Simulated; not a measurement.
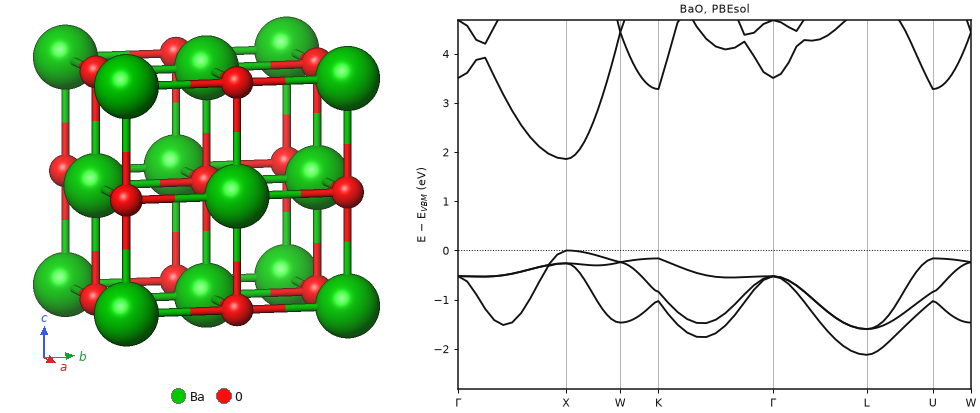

Write a caption that states what the plot shows.

Band structure of rocksalt BaO, space group Fm-3m (No. 225), 2 atoms in the primitive cell (cubic a = 5.500 Å), beside the structure. Method: PBEsol, all-electron LAPW, no spin polarisation, no spin-orbit coupling, 6×6×6 k mesh, Fermi-Dirac smearing of 0.05 eV. Energies are counted from the top of the valence band. The path runs straight from each named point to the next.

A semiconductor. The gap along this path is 1.86 eV and direct: both edges lie at X. The top valence level at X is a single band, not degenerate (spin aside). The direct gaps are 1.86 eV at X, 4.03 eV at Γ and 4.68 eV at W.

Spin-orbit coupling is left out, which matters for Ba. LDA, GGA and most meta-GGA functionals understate gaps.

Cost: the PBEsol band structure behind this (2 atoms in its input) needed 8.7 s of wall time on one thread of Arm Neoverse V1, with a peak memory of 0.23 GiB. The host was shared, and the program was a development build.
